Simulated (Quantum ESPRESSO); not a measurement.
## Energy of FeS2 along an even scaling of the cell

System: FeS2 (Pnnm, 6 atoms in the cell).
Method: Kohn-Sham DFT of a periodic cell, PBE, SSSP 1.3 efficiency PBE, spin-polarised (Quantum ESPRESSO 7.5).

The 7 runs differ only in the geometry, by an even scaling of the cell at fixed fractional positions. The structure derives from an entry of the Crystallography Open Database.

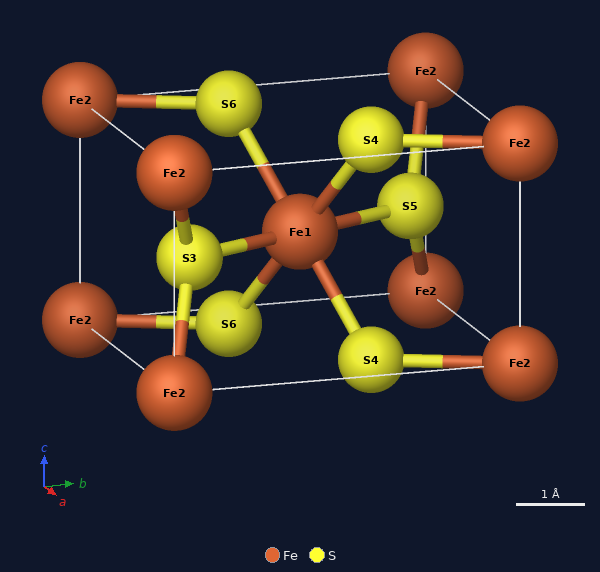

Figure 1. The structure of run 4 (ball-and-stick view of the cell of the calculation, seen slightly off an axis; atoms are numbered from 1 in the order of the input). An atom can appear more than once, as a periodic image.

## Input of run 4
```
&CONTROL
  calculation = 'scf'
  prefix = 'pwscf'
  outdir = './tmp'
  pseudo_dir = './pseudo'
  tstress = .true.
  disk_io = 'nowf'
/
&SYSTEM
  ibrav = 0
  nat = 6
  ntyp = 2
  ecutwfc = 64
  ecutrho = 782
  nbnd = 41
  occupations = 'smearing'
  smearing = 'fd'
  degauss = 0.00367493
  nspin = 2
  starting_magnetization(1) = 0.1875
  starting_magnetization(2) = 0
/
&ELECTRONS
  conv_thr = 1.2d-09
  electron_maxstep = 120
  mixing_beta = 0.3
/
ATOMIC_SPECIES
Fe    55.8450 Fe.pbe-spn-kjpaw_psl.0.2.1.UPF
S     32.0600 s_pbe_v1.4.uspp.F.UPF
CELL_PARAMETERS angstrom
   4.4400000000    0.0000000000    0.0000000000
   0.0000000000    5.3900000000    0.0000000000
   0.0000000000    0.0000000000    3.3700000000
ATOMIC_POSITIONS crystal
Fe     0.5000000000    0.5000000000    0.5000000000
Fe     0.0000000000    0.0000000000    0.0000000000
S      0.7030000000    0.1250000000    0.5000000000
S      0.7970000000    0.6250000000    0.0000000000
S      0.2970000000    0.8750000000    0.5000000000
S      0.2030000000    0.3750000000    0.0000000000
K_POINTS automatic
6 5 8 0 0 0
```

Command:
```bash
OMP_NUM_THREADS=1 mpirun -n 2 pw.x -nk 2 -in pw.in > pw.out
```

Run 2 differs from it as follows:
```diff
-   4.4400000000    0.0000000000    0.0000000000
-   0.0000000000    5.3900000000    0.0000000000
-   0.0000000000    0.0000000000    3.3700000000
+   4.3799926440    0.0000000000    0.0000000000
+   0.0000000000    5.3171532323    0.0000000000
+   0.0000000000    0.0000000000    3.3244538762
```

## Results, with one run withheld

```csv
run,volume per atom (Å³),"free energy per atom, from the lowest run given (meV)",pressure (GPa),gap on the mesh (eV)
1,12.635,35.97,12.25,1.11
2,12.904,?,?,?
3,13.173,5.95,4.27,0.99
4,13.442,0.32,0.92,0.93
5,13.710,0.00,−2.07,0.88
6,13.979,4.51,−4.75,0.83
7,14.248,13.27,−7.14,0.78
```

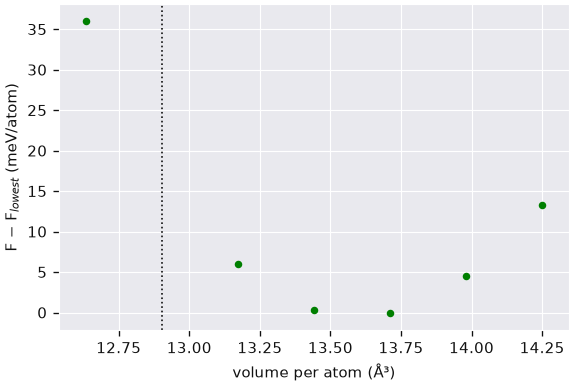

Figure 2. Free energy per atom of the runs given; the dotted line marks run 2.

Estimate the energy of run 2 from the others.

A cubic polynomial in V^(−2/3) (the Birch–Murnaghan form), fitted to the 6 runs given, misses them by at most 0.01 meV per atom. With x = V^(−2/3) − 0.17626 Å⁻², it reads F = −0.26644 + 625.08 x + 4.7046e+05 x² + 9.1308e+05 x³ (meV per atom). At run 2 it gives 17.60 meV per atom, and the run itself gives 17.63. The slope of the fit gives a pressure −dF/dV of 8.86 GPa there, and the run prints 8.04 GPa. The two needn't agree exactly: the fit is approximate, and the printed stress carries an error of its own. The fit has its minimum at 13.590 Å³ per atom, where V d²F/dV² gives 151 GPa. Cell shape and fractional positions are held, so this is the stiffness under even scaling; the relaxed bulk modulus wasn't computed. The gap on the mesh goes, without turning, from 1.11 eV in run 1 to 0.78 eV in run 7; run 2 has 1.05 eV. These are gaps of this functional on this mesh, which can miss the band edges; they aren't the measured gap.

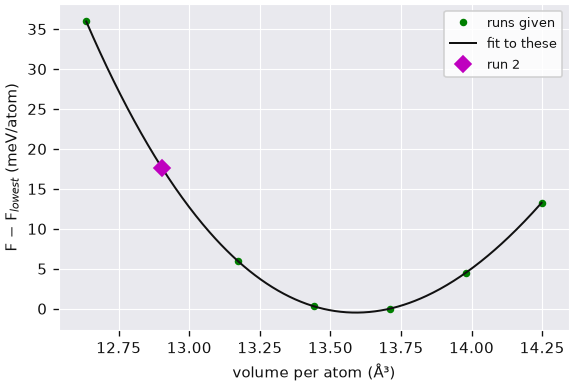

Figure 3. The fit and the withheld run.

## Some lines of the output (run 2)
```
[...]
     total energy              =    -755.14530874 Ry
     total energy              =    -755.14685184 Ry
     total energy              =    -755.14782087 Ry
     total energy              =    -755.14793413 Ry
     total energy              =    -755.14797710 Ry
     total energy              =    -755.14799171 Ry
     total energy              =    -755.14799804 Ry
     total energy              =    -755.14800083 Ry
     total energy              =    -755.14800218 Ry
     the Fermi energy is    13.9099 ev
!    total energy              =    -755.14800348 Ry
     The total energy is F=E-TS. E is the sum of the following terms:
     Computing stress (Cartesian axis) and pressure
          total   stress  (Ry/bohr**3)                   (kbar)     P=       80.43
```

Notes: Semilocal DFT without U tends to delocalise the d electrons of such compounds and to underestimate the gap.

Timing: 7 timed runs behind this (PBE single point; inputs of 6 atoms) needed 5.1 to 7 min of wall time each (median 6.4 min), on 2 MPI ranks of Arm Neoverse V2. The hosts were shared, so the times are rough.
